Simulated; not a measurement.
**Rh: geometry relaxation (part 1 of 2)**

System: Rh (slab, 12 atoms in the cell).
Method: DFT PBE+D3(BJ), scalar-relativistic, plane waves, PAW, no spin polarisation.

The structure derives from an entry of the Crystallography Open Database. The input holds or restrains some coordinates. It belongs to a series of runs on one base structure; here: clean slab, lower planes held. Figures and captions count atoms from 1; the log counts them from 0 in places.

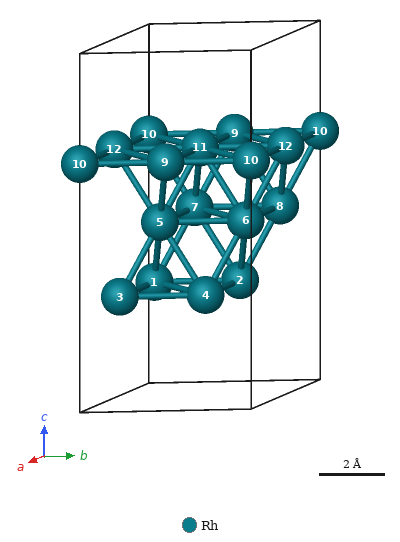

The input geometry (ball-and-stick view of the cell of the calculation, with the vacuum cut short, seen slightly off an axis; atoms are numbered from 1 in the order of the input). An atom can appear more than once, as a periodic image.

## The input
```yaml
crystal:
  lattice:
    - [5.3647950047, 0.0, 0.0]
    - [-2.6823975023, 4.6460487602, 0.0]
    - [0.0, 0.0, 20.3803367787]
  atoms:
    - { symbol: Rh, position: [0.3333333333, 0.1666666667, 0.3925352209] }
    - { symbol: Rh, position: [0.3333333333, 0.6666666667, 0.3925352209] }
    - { symbol: Rh, position: [0.8333333333, 0.1666666667, 0.3925352209] }
    - { symbol: Rh, position: [0.8333333333, 0.6666666667, 0.3925352209] }
    - { symbol: Rh, position: [0.6666666667, 0.3333333333, 0.5] }
    - { symbol: Rh, position: [0.6666666667, 0.8333333333, 0.5] }
    - { symbol: Rh, position: [0.1666666667, 0.3333333333, 0.5] }
    - { symbol: Rh, position: [0.1666666667, 0.8333333333, 0.5] }
    - { symbol: Rh, position: [0.0, 0.5, 0.6074647791] }
    - { symbol: Rh, position: [0.0, 0.0, 0.6074647791] }
    - { symbol: Rh, position: [0.5, 0.5, 0.6074647791] }
    - { symbol: Rh, position: [0.5, 0.0, 0.6074647791] }
basis:
  ecutwfc: 420
kpoints:
  mp_grid: { grid: [4, 4, 1] }
hamiltonian:
  xc: pbe
  dispersion: d3bj
scf:
  occupations: { method: gaussian, width: 0.1 }
output:
  forces: true
  eigenvalues: true
  write_density: true
  write_potential: true
  elf: true
  volumetric_format: npy
relax:
  adjacent_minimum: "off"
  f_tol: 0.03
  max_steps: 70
  constraints: [{ sites: [0, 1, 2, 3] }]
efield:
  axis: 3
  dipole_correction: true
  ramp_width: 0.04
```

Launch command:
```bash
dft run input.yaml --threads 4 --pin off --max-ram 10240MiB --backend cpu --events-out ev --progress --plain --runs-dir out
```

## Log
```
Engine: dft, aarch64-unknown-linux-gnu
Pseudopotentials: kind: paw
Pseudopotential: Rh, paw, valence charge 17, recommended cutoff 420 eV (normal), Rh.paw
Functional definition: PBE
  parameter kappa = 0.804
  parameter beta = 0.06672455060314922
  exchange = pbe_x(kappa = kappa, mu = beta*pi^2/3)
  correlation = pbe_c(beta = beta)
Crystal: 12 atoms, lattice volume = 507.982 Å³
Basis set: ecut = 420 eV, 9891 PW (Γ), exchange–correlation on 72×72×288 points (8 copies of the dense FFT grid, shifted against one another)
Bands: 123, of which v1, the nominal top of the filled ones, is band 102 counted from 1 (101 counted from 0)
Symmetry: 24 space group operations
k-points: 4 of 16 (time reversal used)
Non-local potential: Rh, projectors of the file, l = 0: 3, l = 1: 2, l = 2: 2, l = 3: 1
PAW form: soft (Blöchl's): semilocal exchange-correlation on the pseudo side does not see the compensation charge
PAW one-centre angular grid: Rh, 590 points (default); XC on 64 Gauss nodes
Initial density: superposition of atomic densities (neutral atoms: chi_scale 0, normalization atom), corrected by the library's trained network
Initial wavefunctions: pseudopotential atomic-orbital guess
Functional: x = pbe(κ = 0.804, μ = 0.2195149727645171), c = pbe(β = 0.06672455060314922)
SCF iter   1: F=—  HF=-76833.438587 eV  |F-HF|=—  |Δ(HF+E_count)|=         —  Δρ=4.41e-3  dr2=7.36e-2  ethr=1.77e-3  p=0.000 e·Å  D=8.30e-14 V/Å  ΔV_dip=-0.00 eV  dr2_dipole=6.09e-8  V_vac-E_F(+/−)=4.90/4.90 eV  ⟨swp⟩=8.0  Hψ=2260  notcnv=0  defer=3
efield: sawtooth ramp at fractional position 0.9800 (placed from the atoms, in the widest stretch of the axis that holds none; the zero of the levels goes with the place), width 0.0400; the density the first Hamiltonian is built on has a dipole p = 0.000 e·Å; the dipole correction subtracts the counter field D = 8.30e-14 V/Å, which shifts the + side's vacuum level by -0.00 eV against the − side's; the planar-averaged density in the ramp window peaks in size at 1.5e-5 e/Å³
preconditioner: auto → LDOS  [metal: Δε(μ)=0.022 eV  Ē_g=5.230 eV  σ=0.100 eV  W_gap=0.12  n_scr=98 (ndim 8)  ℏωp=17.1 eV  f_vac=0.607  D(μ)=26.98/eV (n_scr^D=266)  β→1.0]
SCF iter   2: F=—  HF=-76833.440009 eV  |F-HF|=—  |Δ(HF+E_count)|=   1.42e-3  Δρ=1.85e-3  dr2=2.10e-2  ethr=3.61e-5  p=0.000 e·Å  D=8.27e-6 V/Å  ΔV_dip=-0.00 eV  dr2_dipole=1.12e-7  V_vac-E_F(+/−)=5.13/5.13 eV  ⟨swp⟩=2.2  Hψ=887  notcnv=0  defer=15
SCF iter   3: F=—  HF=-76833.440526 eV  |F-HF|=—  |Δ(HF+E_count)|=   5.17e-4  Δρ=1.04e-3  dr2=1.96e-2  ethr=1.03e-5  p=0.000 e·Å  D=2.74e-6 V/Å  ΔV_dip=-0.00 eV  dr2_dipole=1.15e-8  V_vac-E_F(+/−)=5.12/5.12 eV  ⟨swp⟩=2.2  Hψ=801  notcnv=0  defer=15
SCF iter   4: F=—  HF=-76833.438692 eV  |F-HF|=—  |Δ(HF+E_count)|=   1.83e-3  Δρ=4.87e-4  dr2=2.35e-3  ethr=9.62e-6  p=0.000 e·Å  D=4.78e-7 V/Å  ΔV_dip=-0.00 eV  dr2_dipole=1.03e-9  V_vac-E_F(+/−)=5.15/5.15 eV  ⟨swp⟩=2.0  Hψ=650  notcnv=0  defer=15
SCF iter   5: F=—  HF=-76833.438927 eV  |F-HF|=—  |Δ(HF+E_count)|=   2.35e-4  Δρ=1.82e-4  dr2=2.56e-4  ethr=1.15e-6  p=-0.000 e·Å  D=-5.97e-7 V/Å  ΔV_dip=0.00 eV  dr2_dipole=5.18e-9  V_vac-E_F(+/−)=5.14/5.14 eV  ⟨swp⟩=2.0  Hψ=656  notcnv=0  defer=15
SCF iter   6: F=-76833.438940 eV  HF=-76833.438935 eV  |F-HF|=5.38e-6  |Δ(HF+E_count)|=   8.13e-6  Δρ=4.40e-5  dr2=1.44e-5  ethr=1.10e-8  p=-0.000 e·Å  D=-6.27e-7 V/Å  ΔV_dip=0.00 eV  dr2_dipole=2.41e-10  V_vac-E_F(+/−)=5.14/5.14 eV  ⟨swp⟩=20.5  Hψ=5211  notcnv=0
SCF 1 converged in 6 iterations: F = -76833.438940 eV  dr2 = 1.44e-5
  greatest PAW one-centre occupation: 1.000 electrons in one spin orbital (limit 2), on the Rh atom at site 7 (counted from 0), in its partial waves of l = 0
relax step   1: F+E_penalty+E_count = -76833.43894028 eV  Δ(F+E_penalty+E_count) = +0.000e0 eV  max|allowed force component| = 3.170e-1 eV/Å  Δτ_max = 0.0000 Å  (6 SCF iters, dr2 threshold 2.25e-5 eV, accepted)
Initial density: handed on by an earlier stage of this run
Initial wavefunctions: those handed on with the density
iter 1 solved again at ethr=1.45e-3 eV; its pass at ethr=3.10e-3 eV (dr2=2.96e0 eV) is discarded
SCF iter   1: F=—  HF=-76833.574402 eV  |F-HF|=—  |Δ(HF+E_count)|=         —  Δρ=1.50e-2  dr2=3.04e0  ethr=1.45e-3  p=-0.000 e·Å  D=-2.44e-6 V/Å  ΔV_dip=0.00 eV  dr2_dipole=7.05e-1  V_vac-E_F(+/−)=5.09/5.09 eV  ⟨swp⟩=1.5  Hψ=1638  notcnv=0  defer=33
efield: sawtooth ramp at fractional position 0.9800 (handed on by an earlier solve), width 0.0400; the density the first Hamiltonian is built on has a dipole p = -0.000 e·Å; the dipole correction subtracts the counter field D = -2.44e-6 V/Å, which shifts the + side's vacuum level by +0.00 eV against the − side's; the planar-averaged density in the ramp window peaks in size at 5.5e-6 e/Å³
preconditioner: auto → LDOS  [metal: Δε(μ)=0.084 eV  Ē_g=5.365 eV  σ=0.100 eV  W_gap=0.44  n_scr=98 (ndim 8)  ℏωp=17.1 eV  f_vac=0.612  D(μ)=23.26/eV (n_scr^D=228)  β→1.0]
SCF iter   2: F=—  HF=-76833.510990 eV  |F-HF|=—  |Δ(HF+E_count)|=   6.34e-2  Δρ=8.12e-3  dr2=2.33e-1  ethr=1.45e-3  p=-0.013 e·Å  D=-4.68e-3 V/Å  ΔV_dip=0.10 eV  dr2_dipole=1.82e-2  V_vac-E_F(+/−)=5.16/5.07 eV  ⟨swp⟩=3.0  Hψ=835  notcnv=0  defer=32
SCF iter   3: F=—  HF=-76833.478085 eV  |F-HF|=—  |Δ(HF+E_count)|=   3.29e-2  Δρ=3.77e-3  dr2=1.06e-1  ethr=1.14e-4  p=0.001 e·Å  D=3.88e-4 V/Å  ΔV_dip=-0.01 eV  dr2_dipole=7.54e-3  V_vac-E_F(+/−)=5.08/5.09 eV  ⟨swp⟩=3.5  Hψ=1094  notcnv=0  defer=34
SCF iter   4: F=—  HF=-76833.471521 eV  |F-HF|=—  |Δ(HF+E_count)|=   6.56e-3  Δρ=1.27e-3  dr2=1.41e-2  ethr=5.22e-5  p=-0.001 e·Å  D=-2.63e-4 V/Å  ΔV_dip=0.01 eV  dr2_dipole=5.26e-4  V_vac-E_F(+/−)=5.10/5.10 eV  ⟨swp⟩=1.2  Hψ=537  notcnv=0  defer=36
SCF iter   5: F=—  HF=-76833.471108 eV  |F-HF|=—  |Δ(HF+E_count)|=   4.13e-4  Δρ=4.23e-4  dr2=2.04e-3  ethr=6.89e-6  p=-0.001 e·Å  D=-4.88e-4 V/Å  ΔV_dip=0.01 eV  dr2_dipole=2.15e-5  V_vac-E_F(+/−)=5.10/5.09 eV  ⟨swp⟩=3.0  Hψ=688  notcnv=0  defer=36
SCF iter   6: F=—  HF=-76833.472277 eV  |F-HF|=—  |Δ(HF+E_count)|=   1.17e-3  Δρ=2.28e-4  dr2=7.93e-4  ethr=9.99e-7  p=-0.001 e·Å  D=-2.15e-4 V/Å  ΔV_dip=0.00 eV  dr2_dipole=1.54e-5  V_vac-E_F(+/−)=5.10/5.09 eV  ⟨swp⟩=1.8  Hψ=550  notcnv=0  defer=36
SCF iter   7: F=—  HF=-76833.472298 eV  |F-HF|=—  |Δ(HF+E_count)|=   2.13e-5  Δρ=8.32e-5  dr2=1.26e-4  ethr=3.89e-7  p=-0.000 e·Å  D=-7.62e-5 V/Å  ΔV_dip=0.00 eV  dr2_dipole=1.48e-5  V_vac-E_F(+/−)=5.10/5.09 eV  ⟨swp⟩=1.8  Hψ=560  notcnv=0  defer=36
SCF iter   8: F=—  HF=-76833.472341 eV  |F-HF|=—  |Δ(HF+E_count)|=   4.34e-5  Δρ=2.99e-5  dr2=7.77e-6  ethr=6.16e-8  p=0.000 e·Å  D=9.43e-7 V/Å  ΔV_dip=-0.00 eV  dr2_dipole=1.24e-6  V_vac-E_F(+/−)=5.09/5.09 eV  ⟨swp⟩=2.0  Hψ=554  notcnv=0  defer=36
SCF iter   9: F=-76833.472352 eV  HF=-76833.472352 eV  |F-HF|=6.64e-8  |Δ(HF+E_count)|=   1.04e-5  Δρ=1.01e-5  dr2=1.04e-6  ethr=3.08e-9  p=0.000 e·Å  D=2.15e-5 V/Å  ΔV_dip=-0.00 eV  dr2_dipole=2.77e-7  V_vac-E_F(+/−)=5.09/5.09 eV  ⟨swp⟩=21.2  Hψ=4717  notcnv=0
SCF 2 converged in 9 iterations: F = -76833.472352 eV  dr2 = 1.04e-6
relax step   2: F+E_penalty+E_count = -76833.47235155 eV  Δ(F+E_penalty+E_count) = -3.341e-2 eV  max|allowed force component| = 2.055e-1 eV/Å  Δτ_max = 0.1199 Å  (9 SCF iters, dr2 threshold 6.28e-6 eV, accepted)
SCF iter   1: F=—  HF=-76833.500259 eV  |F-HF|=—  |Δ(HF+E_count)|=         —  Δρ=5.25e-3  dr2=3.39e-1  ethr=1.81e-3  p=0.000 e·Å  D=2.30e-5 V/Å  ΔV_dip=-0.00 eV  dr2_dipole=7.46e-2  V_vac-E_F(+/−)=5.11/5.11 eV  ⟨swp⟩=3.5  Hψ=907  notcnv=0  defer=32
efield: sawtooth ramp at fractional position 0.9800 (handed on by an earlier solve), width 0.0400; the density the first Hamiltonian is built on has a dipole p = 0.000 e·Å; the dipole correction subtracts the counter field D = 2.30e-5 V/Å, which shifts the + side's vacuum level by -0.00 eV against the − side's; the planar-averaged density in the ramp window peaks in size at 2.5e-6 e/Å³
preconditioner: auto → LDOS  [metal: Δε(μ)=0.054 eV  Ē_g=5.315 eV  σ=0.100 eV  W_gap=0.30  n_scr=98 (ndim 8)  ℏωp=17.1 eV  f_vac=0.610  D(μ)=27.76/eV (n_scr^D=278)  β→1.0]
SCF iter   2: F=—  HF=-76833.491925 eV  |F-HF|=—  |Δ(HF+E_count)|=   8.33e-3  Δρ=2.37e-3  dr2=3.65e-2  ethr=1.66e-4  p=0.005 e·Å  D=1.68e-3 V/Å  ΔV_dip=-0.03 eV  dr2_dipole=8.28e-3  V_vac-E_F(+/−)=5.09/5.12 eV  ⟨swp⟩=1.8  Hψ=588  notcnv=0  defer=34
SCF iter   3: F=—  HF=-76833.489889 eV  |F-HF|=—  |Δ(HF+E_count)|=   2.04e-3  Δρ=1.65e-3  dr2=1.42e-2  ethr=1.79e-5  p=-0.001 e·Å  D=-2.65e-4 V/Å  ΔV_dip=0.01 eV  dr2_dipole=6.01e-5  V_vac-E_F(+/−)=5.11/5.11 eV  ⟨swp⟩=3.2  Hψ=921  notcnv=0  defer=34
SCF iter   4: F=—  HF=-76833.487995 eV  |F-HF|=—  |Δ(HF+E_count)|=   1.89e-3  Δρ=3.59e-4  dr2=1.80e-3  ethr=6.95e-6  p=0.001 e·Å  D=3.82e-4 V/Å  ΔV_dip=-0.01 eV  dr2_dipole=3.87e-5  V_vac-E_F(+/−)=5.10/5.11 eV  ⟨swp⟩=2.0  Hψ=664  notcnv=0  defer=34
SCF iter   5: F=—  HF=-76833.489132 eV  |F-HF|=—  |Δ(HF+E_count)|=   1.14e-3  Δρ=2.49e-4  dr2=4.97e-4  ethr=8.81e-7  p=0.001 e·Å  D=1.99e-4 V/Å  ΔV_dip=-0.00 eV  dr2_dipole=1.25e-6  V_vac-E_F(+/−)=5.11/5.11 eV  ⟨swp⟩=2.0  Hψ=674  notcnv=0  defer=34
SCF iter   6: F=—  HF=-76833.489177 eV  |F-HF|=—  |Δ(HF+E_count)|=   4.48e-5  Δρ=9.57e-5  dr2=1.69e-4  ethr=2.44e-7  p=0.000 e·Å  D=6.41e-5 V/Å  ΔV_dip=-0.00 eV  dr2_dipole=8.93e-7  V_vac-E_F(+/−)=5.11/5.11 eV  ⟨swp⟩=2.2  Hψ=621  notcnv=0  defer=34
SCF iter   7: F=—  HF=-76833.489188 eV  |F-HF|=—  |Δ(HF+E_count)|=   1.11e-5  Δρ=3.88e-5  dr2=3.56e-5  ethr=8.28e-8  p=0.000 e·Å  D=1.61e-5 V/Å  ΔV_dip=-0.00 eV  dr2_dipole=8.04e-6  V_vac-E_F(+/−)=5.11/5.11 eV  ⟨swp⟩=1.5  Hψ=514  notcnv=0  defer=34
SCF iter   8: F=—  HF=-76833.489203 eV  |F-HF|=—  |Δ(HF+E_count)|=   1.52e-5  Δρ=1.64e-5  dr2=3.18e-6  ethr=1.74e-8  p=-0.000 e·Å  D=-8.79e-7 V/Å  ΔV_dip=0.00 eV  dr2_dipole=6.81e-7  V_vac-E_F(+/−)=5.11/5.11 eV  ⟨swp⟩=2.0  Hψ=500  notcnv=0  defer=34
SCF iter   9: F=-76833.489206 eV  HF=-76833.489206 eV  |F-HF|=3.62e-8  |Δ(HF+E_count)|=   3.57e-6  Δρ=3.91e-6  dr2=1.83e-7  ethr=1.29e-9  p=-0.000 e·Å  D=-7.18e-6 V/Å  ΔV_dip=0.00 eV  dr2_dipole=5.04e-8  V_vac-E_F(+/−)=5.11/5.11 eV  ⟨swp⟩=20.8  Hψ=4400  notcnv=0
SCF 3 converged in 9 iterations: F = -76833.489206 eV  dr2 = 1.83e-7
relax step   3: F+E_penalty+E_count = -76833.48920646 eV  Δ(F+E_penalty+E_count) = -1.685e-2 eV  max|allowed force component| = 4.552e-3 eV/Å  Δτ_max = 0.0418 Å  (9 SCF iters, dr2 threshold 2.64e-6 eV, accepted)
iter 1 solved again at ethr=9.69e-11 eV; its pass at ethr=3.10e-3 eV (dr2=1.98e-7 eV) is discarded
SCF iter   1: F=—  HF=-76833.489254 eV  |F-HF|=—  |Δ(HF+E_count)|=         —  Δρ=4.03e-6  dr2=1.97e-7  ethr=9.69e-11  p=-0.000 e·Å  D=-7.18e-6 V/Å  ΔV_dip=0.00 eV  dr2_dipole=5.51e-8  V_vac-E_F(+/−)=5.11/5.11 eV  ⟨swp⟩=1.0  Hψ=1168  notcnv=0
efield: sawtooth ramp at fractional position 0.9800 (handed on by an earlier solve), width 0.0400; the density the first Hamiltonian is built on has a dipole p = -0.000 e·Å; the dipole correction subtracts the counter field D = -7.18e-6 V/Å, which shifts the + side's vacuum level by +0.00 eV against the − side's; the planar-averaged density in the ramp window peaks in size at 4.2e-7 e/Å³
preconditioner: auto → LDOS  [metal: Δε(μ)=0.059 eV  Ē_g=5.313 eV  σ=0.100 eV  W_gap=0.32  n_scr=98 (ndim 8)  ℏωp=17.1 eV  f_vac=0.611  D(μ)=26.78/eV (n_scr^D=266)  β→1.0]
SCF iter   2: F=-76833.489207 eV  HF=-76833.489207 eV  |F-HF|=2.39e-8  |Δ(HF+E_count)|=   4.77e-5  Δρ=1.98e-6  dr2=4.83e-8  ethr=4.90e-11  p=-0.000 e·Å  D=-3.74e-6 V/Å  ΔV_dip=0.00 eV  dr2_dipole=1.55e-9  V_vac-E_F(+/−)=5.11/5.11 eV  ⟨swp⟩=11.8  Hψ=3776  notcnv=0
SCF 4 converged in 2 iterations: F = -76833.489207 eV  dr2 = 4.83e-8
relax step   4: F+E_penalty+E_count = -76833.48920663 eV  Δ(F+E_penalty+E_count) = -1.754e-7 eV  max|allowed force component| = 4.601e-3 eV/Å  Δτ_max = 0.0000 Å  (2 SCF iters, accepted)
```

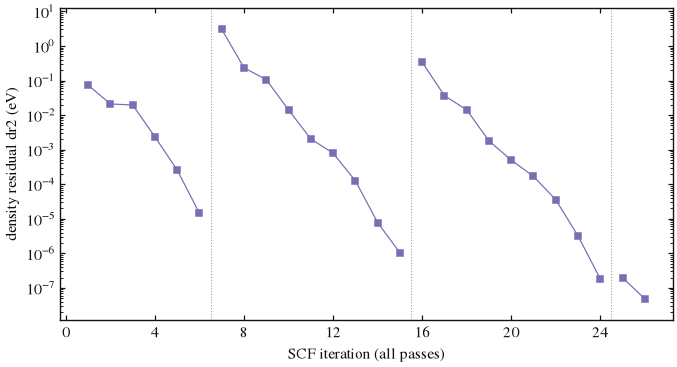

Convergence of the self-consistent field: density residual dr2 against the SCF iteration. The dotted lines part the SCF passes of the relaxation: geometry steps, rejected trials and re-solves on a re-selected basis. The passes take 6, 9, 9 and 2 iterations.

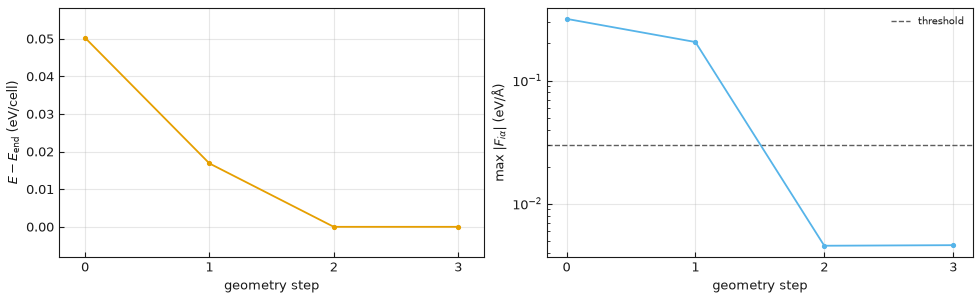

Progress of the restrained relaxation, step by step (the first geometry is step 0 here and step 1 in the log).

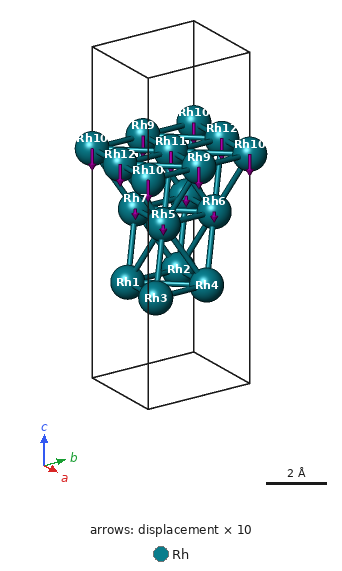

The starting structure with the displacements as pink arrows, magnified 10 times (ball-and-stick view of the cell of the calculation, with the vacuum cut short, seen slightly off an axis). Over 3 geometry steps the energy falls by 50.3 meV per cell of the calculation. Largest force component: 0.32 eV/Å at the start, 0.0046 eV/Å at the end. The largest moves, 0.078 Å, are those of Rh9, Rh10, Rh11 and Rh12. The cell stays as it was. Among the contacts that change: Rh1–Rh5 2.682 → 2.651 Å. (Atoms are counted from 1 in the order of the input.)

```
WARN: The input density's exchange-correlation potential varies sharply where the density is thin. Do not read a vacuum level from v_tot or v_xc, or from such a field of the output density. On a cell that repeats whose density bears no net charge and no dipole along the vacuum's axis use v_es (v_loc + v_h of the components); under efield.dipole_correction with no amplitude use v_es + v_field, which holds any external_charges[].barrier, or the levels of the report's work_function block, which leave it out; under a non-zero efield.amplitude the vacuum is tilted and has no level; on a cell that repeats and bears such a dipole with no correction it is tilted too, and efield.dipole_correction with no amplitude gives each side of its ramp a level where efield: is served; in a cell that repeats whose density bears a net charge (total_charge, or a fill off its count) it is curved and has none; of a slab under crystal.periodic whose density bears no net charge use v_es, which has a level on each side, short of where the two are joined; of another it falls or rises all the way out and has none; of a slab beside external_charges read slab_vacuum_level instead, which it has where they leave it neutral. The grid or the basis barely resolves most such structure, and the values can differ between equally converged runs; as a rule a tighter scf.convergence.dr2_threshold does not remove it. Where the density itself ripples (under the LDA too) a higher basis.ecutwfc lessens it. The files hold the spikes' plane waves up to the density's cutoff. Files: v_tot and the like, and their columns of v_z.tsv (output.write_potential); v_xc and the like, and their columns of v_comp_z.tsv (output.write_potential_components); where files of the output density stand in their place, no point of their own thin density is over the threshold below, and this is of outcome.potential() and, of a run that writes arrays (npy), the arrays of these names. Measured: with its Gaussian average of σ = 0.25 Å subtracted twice, the exchange-correlation potential is over 0.1 eV at 100 of the grid points where the equally averaged density (valence and model cores) is under 1e-3 e/Å³, and 0.125 eV at the most among them, at an averaged density of 1.5e-7 e/Å³. See output.write_potential in the manual, Limitations
SCF converged after 2 iterations
Free energy (F): -76833.489207 eV
Harris-Foulkes:  -76833.489207 eV  (|F-HF|=2.39e-8)
Internal energy: -76833.355291 eV  (E = F + TS)
E sigma→0 (E₀):  -76833.422249 eV
Entropy (-TS):   -0.133916 eV (-11.160 meV/atom)
Fermi energy:    3.865236 eV
Dipole field:    D = 0.000030 V/Å  (p = 0.000083 e·Å, saw-weighted, corrected)
Work function:   Φ+ = 5.1095 eV   Φ− = 5.1101 eV
Levels:          The Fermi level and band energies are counted from a zero that moves with the ramp; work functions are not
```

A run of the PBE+D3(BJ) relaxation behind this (12 atoms in its input) took 15 s on 4 threads of Intel Xeon Platinum 8559C (Emerald Rapids), with a peak memory of 1.3 GiB. The host was shared, so the time is rough. The program was a development build.
